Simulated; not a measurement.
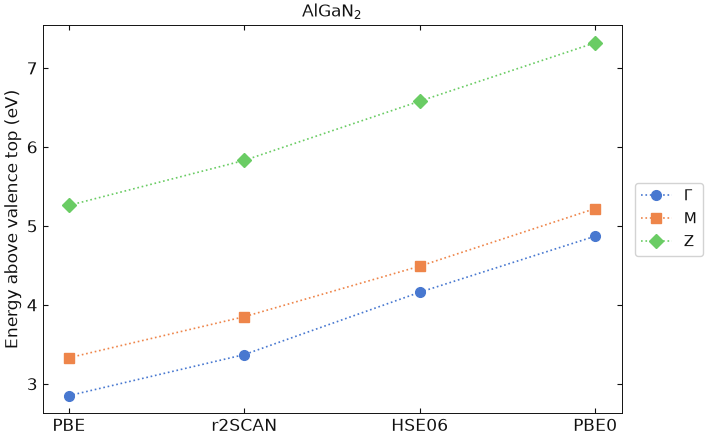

Lowest conduction level at each named k point, counted from the valence-band top at Γ, by several methods on one cell of AlGaN2, space group P-4m2 (No. 115), 4 atoms in the cell, relaxed with r2SCAN; a = 3.138 Å, c = 4.423 Å (tetragonal axes). All runs are without spin-orbit coupling and carry no moments. The names follow the standardised cell of this lattice; in reduced coordinates of the cell that was run, M is (0.5, 0.5, 0) and Z is (0, 0, 0.5). The cell is at 5 GPa in PBE.

Q: Does PBE0 shift these levels rigidly from PBE?

A: The shifts are +2.02 eV at Γ, +1.89 eV at M and +2.06 eV at Z, and at points that aren't plotted +2.26 eV (X), +2.25 eV (R) and +2.09 eV (A): over the named points that both runs hold, a spread of 0.37 eV on a mean of 2.10 eV, so one shift describes them only roughly.

Q: How do the methods rank at Γ?

A: From low to high: PBE 2.85, r2SCAN 3.37, HSE06 4.16, PBE0 4.87 eV.

Q: Do the methods agree on which of these conduction levels is lowest?

A: Yes: all put it at Γ.

```
method  program  Γ (eV)  M (eV)  Z (eV)
   PBE  unnamed    2.85    3.33    5.26
r2SCAN  unnamed    3.37    3.85    5.83
 HSE06  unnamed    4.16    4.49    6.58
  PBE0  unnamed    4.87    5.22    7.32
```

Settings. PBE: built-in PAW set, 8×8×6 k mesh, 420 eV cutoff, Fermi-Dirac smearing of 0.02 eV. r2SCAN: built-in PAW set, 8×8×6 k mesh, 500 eV cutoff, fixed occupations. HSE06: built-in PAW set, 6×6×4 k mesh, 420 eV cutoff, fixed occupations. PBE0: built-in PAW set, 6×6×4 k mesh, 420 eV cutoff, fixed occupations.

These are four of the 7 methods that were run on this cell. The cell comes from a database of computed structures, and whether it is the stable form of this composition wasn't checked. r2SCAN, HSE06 and PBE0: the PAW data sets were made with another functional. LDA, GGA and most meta-GGA functionals understate gaps. The names follow the standardised cell of this lattice; in reduced coordinates of the cell that was run, X is (0, 0.5, 0), R is (0, 0.5, 0.5) and A is (0.5, 0.5, 0.5).

Wall time of the runs with 4 atoms in the input: PBE single point, 1.8 s on 4 threads; r2SCAN single point, 4.5 s on 4 threads; HSE06 single point, 33 s on 4 threads; PBE0 single point, 42 s on 2 threads. They ran on Arm Neoverse V1 or Arm Neoverse V2. Launch command of the longest: `dft run input.yaml --threads 2 --pin off --max-ram 2211MiB --backend cpu --events-out ev --progress --plain --runs-dir out`. This isn't a like-for-like benchmark. The hosts were shared with other jobs. The program was a development build.
